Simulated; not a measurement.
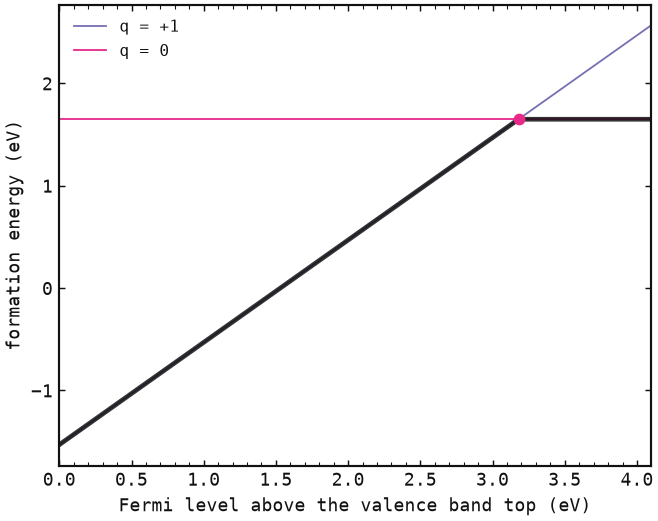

Figure. Formation energy of each charge state against the Fermi level for Ti on Al in AlN. The thick line follows the lowest charge state; the axis spans the host's computed gap.

The stable charge changes at 3.18 eV (+1/0) above the valence band top. Of the charges run, the lowest is +1 at the valence band top, +1 at mid-gap and 0 at the conduction band bottom, 4.09 eV higher. With the Fermi level at mid-gap the formation energy is 0.5 eV against the elements' standard states.

Calculation: plane-wave DFT with PAW datasets, no spin-orbit coupling: charge states of a defect in a supercell, each relaxed, energies with the Fermi level at the host's valence band top, point-charge and alignment terms added, levels over that top; states with a carrier in a band of the host get no energy and no level, and a charge is named only where none of them lies lower; host gap over the whole zone. Level: PBEsol.

- host atoms in supercell: 36
- wave cutoff: 420 eV
- k mesh: 2×2×2
- k shift: (0.5, 0.5, 0.5) (mesh steps)
- xc grid: 2
- gaussian smearing: 0.02 eV
- start displacement: 0 Å
- electrons started on: no chosen atoms
- host gap: 4.095 eV

Starting cell:
```xyz
4
Lattice="3.1138 0.0000 0.0000 -1.5569 2.6966 0.0000 0.0000 0.0000 4.9836" Properties=species:S:1:pos:R:3 pbc="T T T"
Al    1.5569    0.8989    2.4868
Al    0.0000    1.7977    4.9786
N     1.5569    0.8989    4.3906
N     0.0000    1.7977    1.8988
```

Caveats: no random start, atoms held to the supercell's symmetry; small supercell.

Wall-clock times with 36 atoms in the input: PBEsol single point, 2.3 s; PBEsol relaxation (2 runs), 12 to 27 s each. They ran on 8 threads of Arm Neoverse V1. Launch command: `dft run input.yaml --threads 8 --pin off --max-ram 16384MiB --backend cpu --events-out ev --progress --plain --runs-dir out`. This isn't a like-for-like benchmark. The machines were shared, and the program was a development build.
